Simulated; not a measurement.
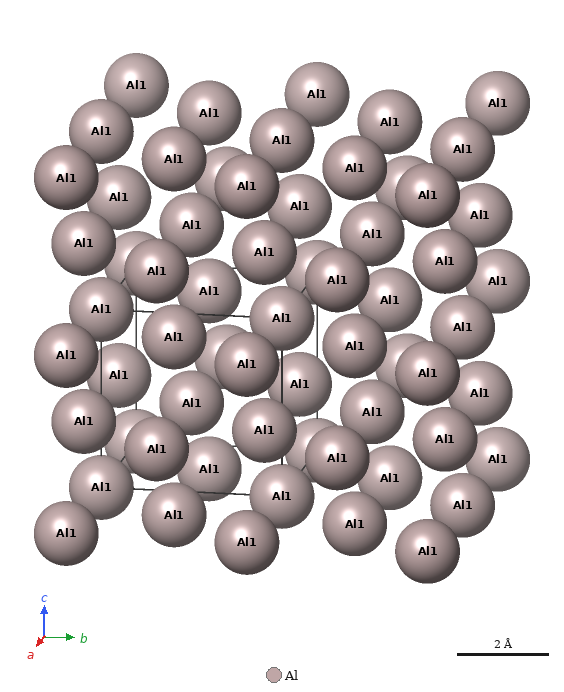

The starting point is a symmetric starting cell of Al. A spheres-only model of the conventional cell (4 times the calculation's cell), repeated 2 × 2 × 2 with one cell outlined, seen slightly off an axis. Lengths and directions refer to the drawn axes.

Computed with DFT PBEsol, scalar-relativistic, plane waves, PAW. (plane-wave cutoff 420 eV; k-point mesh 16 × 16 × 16; occupations gaussian; smearing width 0.1 eV; no spin polarisation)

Change: The cell is strained by +5.0 % along c, −1.6 % along a, −6.4 % along b (volume −3.3 %), the atoms keeping their fractional coordinates. No relaxation follows. The starting cell wasn't computed here and needn't be at equilibrium, so the pressure needn't be due to the change alone.

Input
```yaml
crystal:
  lattice:
    - [0.0, 1.8951941526, 2.1254016378]
    - [1.991292723, 0.0, 2.1254016378]
    - [1.991292723, 1.8951941526, 0.0]
  atoms:
    - { symbol: Al, position: [0.0, 0.0, 0.0] }
basis:
  ecutwfc: 420
kpoints:
  mp_grid: { grid: [16, 16, 16] }
hamiltonian:
  xc: pbesol
scf:
  occupations: { method: gaussian, width: 0.1 }
output:
  forces: true
  stress: true
  eigenvalues: true
```

Run as
```bash
dft run input.yaml --threads 1 --pin off --max-ram 1331MiB --backend cpu --events-out ev --progress --plain --runs-dir out
```

Question: Predict the response.

Answer: The pressure is 1.4 GPa (not all of it need come from the change, since the unchanged cell can be under pressure at this level too). The principal stresses (compression positive) are 4.9 GPa along b, 2.6 GPa along a, −3.2 GPa along c. All forces vanish by symmetry. Near-neighbour distances before and after: Al–Al 2.862 → 2.749 to 2.912 Å. The space group (tolerance 0.01 Å) goes from Fm-3m (No. 225) to Fmmm (No. 69).

Drawn alike, the variant:

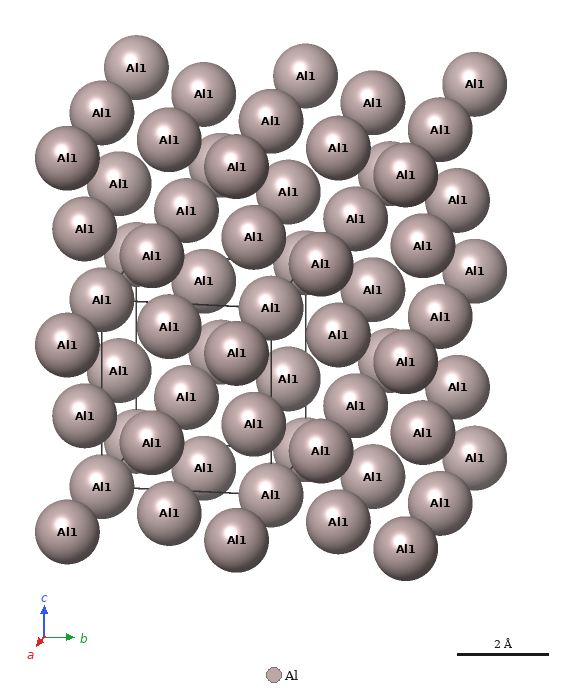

Timing: the PBEsol single point behind this took 6.2 s on one thread (processor not recorded). The program was a development build.
